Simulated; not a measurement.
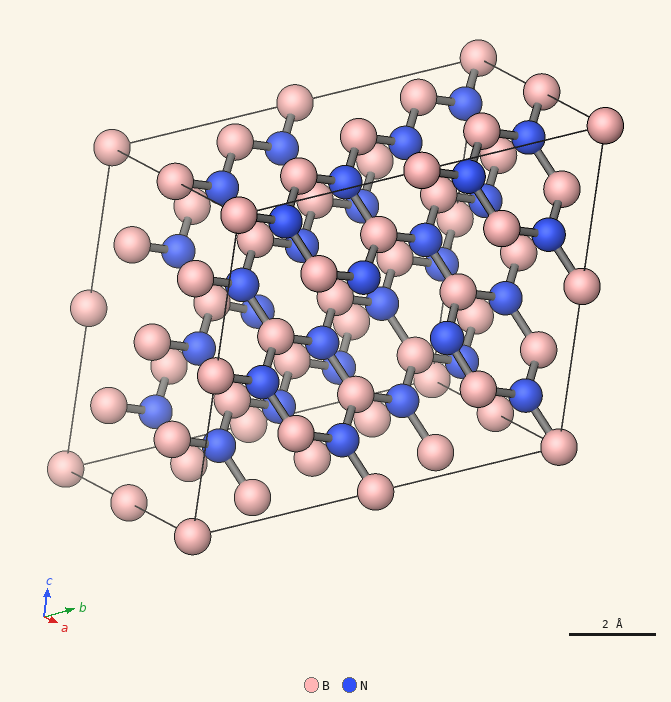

Fig. 1: The structure (ball-and-stick view of the cell of the calculation, seen slightly off an axis).

Single-point calculation, with input and output: B31N32 (part 1 of 2)

The run: single-point calculation of B31N32 (defect cell, 63 atoms in the cell). Method and program: DFT PBE, scalar-relativistic, plane waves, PAW, spin-polarised.

The structure derives from a Materials Project entry.

### Input
```yaml
crystal:
  lattice:
    - [-5.004487, -2.889342, 6.745869]
    - [5.004487, -2.889342, 6.745869]
    - [0.0, 5.778684, 6.745869]
  atoms:
    - { symbol: B, position: [0.2496306556, 0.7492961608, 0.4994213485] }
    - { symbol: B, position: [0.249617032, 0.4994180427, 0.7492811668] }
    - { symbol: B, position: [0.5000014596, 0.499527392, 0.4995197935] }
    - { symbol: B, position: [0.750386725, 0.7481779348, 0.4999242204] }
    - { symbol: B, position: [0.9999008438, 0.9997092397, 0.4995690817] }
    - { symbol: B, position: [0.2482504177, 0.2502601334, 0.499858832] }
    - { symbol: B, position: [0.7505250927, 0.5001756631, 0.7476332748] }
    - { symbol: B, position: [0.9997638269, 0.7493088196, 0.7493066143] }
    - { symbol: B, position: [0.2502705915, 1.0000147992, 0.7497103774] }
    - { symbol: B, position: [0.999880218, 0.4995564459, 0.9997002938] }
    - { symbol: B, position: [0.250243196, 0.7500883575, 0.9995602584] }
    - { symbol: B, position: [0.2482299092, 0.5002494602, 0.2498614941] }
    - { symbol: B, position: [0.50017426, 1.0000317709, 0.4994786276] }
    - { symbol: B, position: [0.7506398825, 0.2503098369, 0.500081165] }
    - { symbol: B, position: [0.5001341473, 0.7500884698, 0.7496930499] }
    - { symbol: B, position: [0.7500885925, 0.9997569849, 0.7495998356] }
    - { symbol: B, position: [1.000340465, 0.2504039276, 0.747610145] }
    - { symbol: B, position: [0.5002112364, 0.4998637031, 0.9996334333] }
    - { symbol: B, position: [0.7500777012, 0.7495931643, 0.9997562387] }
    - { symbol: B, position: [1.0000035111, 1.0000442847, 0.9995772869] }
    - { symbol: B, position: [0.2499157875, 0.2497331276, 0.9997442374] }
    - { symbol: B, position: [0.7506527523, 0.5001003538, 0.2503168533] }
    - { symbol: B, position: [1.0004583072, 0.748152542, 0.2498201401] }
    - { symbol: B, position: [0.2499227727, 0.999748153, 0.2497447369] }
    - { symbol: B, position: [0.5000601803, 0.2497172708, 0.7495632427] }
    - { symbol: B, position: [0.4999305426, 0.9995912954, 0.9995912482] }
    - { symbol: B, position: [0.7502230703, 0.2500551054, 0.9990651708] }
    - { symbol: B, position: [0.500078795, 0.749580326, 0.2497358949] }
    - { symbol: B, position: [0.750216155, 0.9994751462, 0.2496418425] }
    - { symbol: B, position: [1.0004343943, 0.250329304, 0.2503230195] }
    - { symbol: B, position: [0.4996500445, 0.2500843661, 0.2496934424] }
    - { symbol: "N", position: [0.6666377784, 0.1664362312, 0.166074397], spin: 0.04 }
    - { symbol: "N", position: [0.9167284783, 0.4163976463, 0.1663163729] }
    - { symbol: "N", position: [0.9167381643, 0.1663232283, 0.4164045094] }
    - { symbol: "N", position: [0.1666567388, 0.1663223273, 0.1663220349] }
    - { symbol: "N", position: [0.4169275379, 0.4163023556, 0.1657808256], spin: 0.04 }
    - { symbol: "N", position: [0.6666734637, 0.6663396478, 0.1663394224] }
    - { symbol: "N", position: [0.916421959, 0.9167160772, 0.165695152], spin: 0.04 }
    - { symbol: "N", position: [0.4169094601, 0.1661365258, 0.4158891623], spin: 0.04 }
    - { symbol: "N", position: [0.6666453102, 0.4163923547, 0.4163914671] }
    - { symbol: "N", position: [0.9120298384, 0.6731871649, 0.4115222427], spin: 0.39 }
    - { symbol: "N", position: [0.6666568722, 0.1663227666, 0.6663194262] }
    - { symbol: "N", position: [0.9120152551, 0.4118663309, 0.6723435051], spin: 0.39 }
    - { symbol: "N", position: [0.9164049727, 0.1661567216, 0.9162742573], spin: 0.04 }
    - { symbol: "N", position: [0.1670137733, 0.6669121313, 0.1646956424], spin: 0.04 }
    - { symbol: "N", position: [0.4164834534, 0.9161515451, 0.1661326592] }
    - { symbol: "N", position: [0.1732646811, 0.4116033066, 0.4112609318], spin: 0.39 }
    - { symbol: "N", position: [0.4165269468, 0.666222882, 0.4161841504] }
    - { symbol: "N", position: [0.6662885896, 0.9167413609, 0.4158926308], spin: 0.04 }
    - { symbol: "N", position: [0.1670823003, 0.1651442581, 0.6665584183], spin: 0.04 }
    - { symbol: "N", position: [0.4165075781, 0.4161605166, 0.6661970699] }
    - { symbol: "N", position: [0.6652920859, 0.6668974433, 0.6664872398], spin: 0.04 }
    - { symbol: "N", position: [0.9165625224, 0.9162462201, 0.66626587] }
    - { symbol: "N", position: [0.4164752689, 0.166125357, 0.9161407168] }
    - { symbol: "N", position: [0.666329719, 0.4162590722, 0.9163000886], spin: 0.04 }
    - { symbol: "N", position: [0.9165347316, 0.6662418541, 0.9162144707] }
    - { symbol: "N", position: [0.1665837436, 0.9162308104, 0.4162139847] }
    - { symbol: "N", position: [0.1668310302, 0.666497056, 0.6664983013], spin: 0.01 }
    - { symbol: "N", position: [0.4168675558, 0.9167034928, 0.6662259815], spin: 0.03 }
    - { symbol: "N", position: [0.1665767265, 0.4162069028, 0.916220956] }
    - { symbol: "N", position: [0.4168713641, 0.6666073691, 0.9162993973], spin: 0.03 }
    - { symbol: "N", position: [0.6664743996, 0.9161594124, 0.9161559046] }
    - { symbol: "N", position: [0.1667911867, 0.9167291652, 0.9163188536], spin: 0.03 }
magnetization:
  spin_polarized: true
basis:
  ecutwfc: 420
  fft_grid_basis: typed
kpoints:
  mp_grid: { grid: [3, 3, 3] }
hamiltonian:
  xc: pbe
  pseudopotentials: { kind: paw }
scf:
  occupations: { method: gaussian, width: 0.05 }
  n_extra_bands: 23
output:
  forces: true
  stress: false
  eigenvalues: true
  bader: false
  write_density: false
  volumetric_format: npy
  populations: true
  band_densities:
    - { e_range: [-0.25, 0.25] }
    - { e_range: [-1.2, 0.0] }
    - { e_range: [0.0, 1.2] }
    - { e_range: [1.25, 1.62] }
  dos:
    e_range: [-30, 8]
    de: 0.02
    method: { smearing: { sigma: 0.03, scheme: gaussian } }
    projected: { site_lists: { B: [B], "N": ["N"] } }
checkpoint:
  read: start.run
  write: ck
  compress: false
  write_wavefunctions: false
  write_every: 100000
```

Run as:
```bash
dft run input.yaml --threads 4 --pin off --max-ram 10240MiB --backend cpu --events-out ev --progress --plain --runs-dir out
```

### The program's output
```
Warning: the band count 150 (scf.n_extra_bands) hosts the net moment |M| = 1.6700 μB (N_el = 253) but caps the reachable moment at 2·n_bands − N_el = 47.0000 μB, below the 191 bands that the automatic rule leaves for it — a moment growing past the seed, or the majority channel's smearing tail, pins there with fewer empty majority states than that count leaves; raise or omit scf.n_extra_bands unless the cap is intended
Warning: checkpoint.read: spin seed differs: saved cf93665e809c…, current b1890e81ab27…; the loaded state replaces the seed-built initial guess (but the starting_ns of a DFT+U solve that opens without the state's occupation matrices), so the run may converge into the producing seed's basin, or, where the symmetry group that follows from this deck's starting moments and starting_ns does not hold the saved magnetisation, lose that magnetisation at its first build. Where atoms have moved since the state was saved, this difference can also decide whether moments are moved with them. A self-consistent run of this deck without the state starts from its starting moments and, under a DFT+U term, its starting_ns
scf.n_extra_bands = 23 over 127 filled bands (N_el = 253.0): the run solves 150 bands
Engine: dft, aarch64-unknown-linux-gnu
Pseudopotentials: kind: paw
Pseudopotential: B, paw, valence charge 3, recommended cutoff 420 eV (normal), B.paw
Pseudopotential: N, paw, valence charge 5, recommended cutoff 420 eV (normal), N.paw
Functional definition: PBE
  parameter kappa = 0.804
  parameter beta = 0.06672455060314922
  exchange = pbe_x(kappa = kappa, mu = beta*pi^2/3)
  correlation = pbe_c(beta = beta)
Crystal: 63 atoms, lattice volume = 585.258 Å³
Basis set: ecut = 420 eV, 11429 PW (Γ), exchange–correlation on 120×120×120 points (8 copies of the dense FFT grid, shifted against one another)
Bands: 150, of which v1, the nominal top of the filled ones, is band 127 counted from 1 (126 counted from 0)
Symmetry: 1 space group operations
Space group: P1 (ITA 1), of the structure as read, at distance tolerance 8.4e-5 Å
Magnetic group: BNS 1.1 (UNI 1), of the structure as read, at distance tolerance 8.4e-5 Å
k-points: 14 of 27 (time reversal used)
Non-local potential: B, projectors of the file, l = 0: 2, l = 1: 2, l = 2: 1
Non-local potential: N, projectors of the file, l = 0: 2, l = 1: 2, l = 2: 1
PAW form: soft (Blöchl's): semilocal exchange-correlation on the pseudo side does not see the compensation charge
PAW one-centre angular grid: B, 110 points (default); XC on 64 Gauss nodes
PAW one-centre angular grid: N, 110 points (default); XC on 64 Gauss nodes
Initial density: read from a saved state, or passed on in memory by an earlier SCF of this step, an earlier step, the calling program or the single point that the run made first
Stability of the state it starts from, as read at its close in the collinear treatment: not read negative (Ritz values of 1 − χ₀K, real part plus size of imaginary part, from 0.60 to 0.76, by its mixing steps under no symmetry); its run was given moments
Starting moments: Σ|m| = 1.67 μB on 17 of 63 sites; this step starts from the density that it was given
Initial wavefunctions: pseudopotential atomic-orbital guess
Functional: x = pbe(κ = 0.804, μ = 0.2195149727645171), c = pbe(β = 0.06672455060314922)
iter 1 solved again at ethr=3.57e-8 eV; its pass at ethr=3.10e-3 eV (dr2=9.04e-5 eV) is discarded
SCF iter   1: F=—  HF=-17191.146166 eV  |F-HF|=—  |Δ(HF+E_count)|=         —  Δρ=1.00e-6 (↑4.32e-7 ↓1.00e-6)  dr2=2.29e-8  dr2_m=1.01e-9  M=2.983 μB ∫|m|=3.280 μB  β_m=0.30  ethr=3.57e-8  ⟨swp⟩=4.2  Hψ=32716  notcnv=0
preconditioner: auto → Resta (q_TF=auto, 2.372 Å⁻¹)  ε∞=4.7  [insulator: Δε(μ)=0.093 eV  Ē_g=12.661 eV  σ=0.050 eV  W_gap=0.77  n_scr=142 (ndim 8)  ℏωp=24.4 eV  f_vac=0.010  D(μ)=3.64/eV (n_scr^D=14)  ε∞_Penn≈4.7]
spin=Collinear: Resta preconditioning applied to the charge; magnetization (m = ρ↑ − ρ↓) channel mixes plain (no charge-response kernel on spin).
SCF iter   2: F=-17191.146166 eV  HF=-17191.146166 eV  |F-HF|=4.45e-9  |Δ(HF+E_count)|=   6.02e-8  Δρ=3.78e-7 (↑3.31e-7 ↓3.78e-7)  dr2=8.71e-9  dr2_m=1.28e-10  M=2.983 μB ∫|m|=3.280 μB  ethr=9.05e-12  ⟨swp⟩=8.9  Hψ=17345  notcnv=0
SCF 1 converged in 2 iterations: F = -17191.146166 eV  dr2 = 8.71e-9
  greatest PAW one-centre occupation: 0.826 electrons in one spin orbital (limit 2), on the N atom at site 46 (counted from 0), in its partial waves of l = 0
SCF converged after 2 iterations
Magnetization: 2.9835 μB (127.9917 up, 125.0083 down)
Absolute magnetization: 3.2834 μB (∫|ρ↑−ρ↓|, with the PAW one-centre terms)
Spin contamination: 0.0144 ħ² per cell (⟨S²⟩ above its minimum at these occupations)
Per-site moments (μB) at R_I (Å): [(-0.00028863866240812767, 0.595646168926171), (-0.00029067120208692705, 0.5956160963366294), (-0.0001516025017576041, 0.5953926512594458), (-0.00018780105909180442, 0.5807308014104722), (-0.00015125539953432475, 0.5953972073487905), (-0.0001632781604594151, 0.5802769242928256), (-0.00012734356479054582, 0.5805835483472954), (-0.0002891275752527368, 0.5956477665833978), (-0.0031525223380621764, 0.5918830753684342), (-0.00015176193071221507, 0.5953823571216063), (-0.003148094953721546, 0.5919761264336011), (-0.0001432368875712327, 0.5804499586222517), (0.002568919025629567, 0.5948149656494659), (-9.286843253362127e-5, 0.5957641747030418), (-0.0031561377290904437, 0.5920188493339182), (-0.00017074541221128483, 0.5956805779328612), (-0.00011612592563853113, 0.5805131328622546), (0.002558162779159612, 0.5949050352126252), (-0.00017079948827528155, 0.5956982780583812), (0.0025437022885699784, 0.5948899867431903), (-0.00017099794383424144, 0.5957012973499233), (-9.228053274686814e-5, 0.5957710562291949), (-0.00015114891581846337, 0.5808763557872735), (-0.0001709614206971105, 0.5956833871362183), (-0.00017102707236998625, 0.595696274900006), (-0.00014139138085901575, 0.595873749856804), (-0.003207578141012013, 0.5948042803781205), (-0.00017100666932032542, 0.5956968499983725), (-0.003217582178170011, 0.5948814847829383), (-9.322123562962594e-5, 0.5957649917464889), (-0.003209132897886371, 0.5948258709981262), (0.03812207793206031, 0.5971998864501692), (0.0028149920829591618, 0.5953823571216063), (0.002786123642527126, 0.5953972073487905), (0.0012685114816481454, 0.5957188797459574), (0.03697691292152924, 0.5948258709981262), (0.001285354700184108, 0.5957172833555282), (0.03695217148453036, 0.5948814847829383), (0.03694817055932862, 0.5948149656494659), (0.002814953941601218, 0.5953926512594458), (0.3930599049803247, 0.5807308014104722), (0.0012699613762210272, 0.5957262834825348), (0.39011382632383007, 0.5805131328622546), (0.03673979295144036, 0.5948042803781205), (0.04331057159128365, 0.5919761264336011), (0.001923407410962921, 0.5958914038954699), (0.3910659755145729, 0.5802769242928256), (0.002053434652724849, 0.5956968499983725), (0.03703710109904804, 0.5948642371687151), (0.043441536225468924, 0.5918830753684342), (0.002046863551687857, 0.595696274900006), (0.043531210191862596, 0.5920188493339182), (0.0020570265909336744, 0.5956805779328612), (0.0019434188865681266, 0.5958965988946273), (0.036809888105117865, 0.5948199253625535), (0.0020549778046787606, 0.5956982780583812), (0.002056549742187573, 0.5956833871362183), (0.009373658080275226, 0.5956160963366294), (0.027417044239276146, 0.5958837525216534), (0.002050554226975349, 0.5957012973499233), (0.027229613729834713, 0.5958753290097463), (0.0019073940029195444, 0.595873749856804), (0.027512028298464854, 0.595897189989713)]
Free energy (F): -17191.146166 eV
Harris-Foulkes:  -17191.146166 eV  (|F-HF|=4.45e-9)
Internal energy: -17191.141612 eV  (E = F + TS)
E sigma→0 (E₀):  -17191.143889 eV
Entropy (-TS):   -0.004553 eV (-0.072 meV/atom)
Fermi energy:    4.491206 eV
--- Per-component energies (eV) ---
  E_band       = -685.826399
  E_kinetic    = 5810.307285
  E_local      = -11344.054705  (includes V_loc(G=0)·N_el)
  E_nonlocal   = 1842.337780
  E_hartree    = 3674.648498
  E_xc         = -2914.428298
  E_vxc        = -3616.932797  (∫ρ·V_xc dr)
  E_paw        = -6538.220517  (= ΣΔE_a)
  E_vpaw       = -726.785073  (= ΣTr[D̂ρ^β])
  E_aug_tail   = 0.003122  (compensation charges beyond the density's cutoff)
  E_ewald      = -7721.734777
  E_smearing   = -0.004553  (= −TS)
  E_closure    = 0.000000  (closes the sum)
  Σ components = -17191.146166   (vs F -17191.146166, Δ=0.00e0)
```

Run time: the run behind this (63 atoms in its input, 2 SCF iterations) took 3.4 min (wall time) on 4 threads of Arm Neoverse N1, with a peak memory of 2.9 GiB. The machine was shared, and the program was a development build.
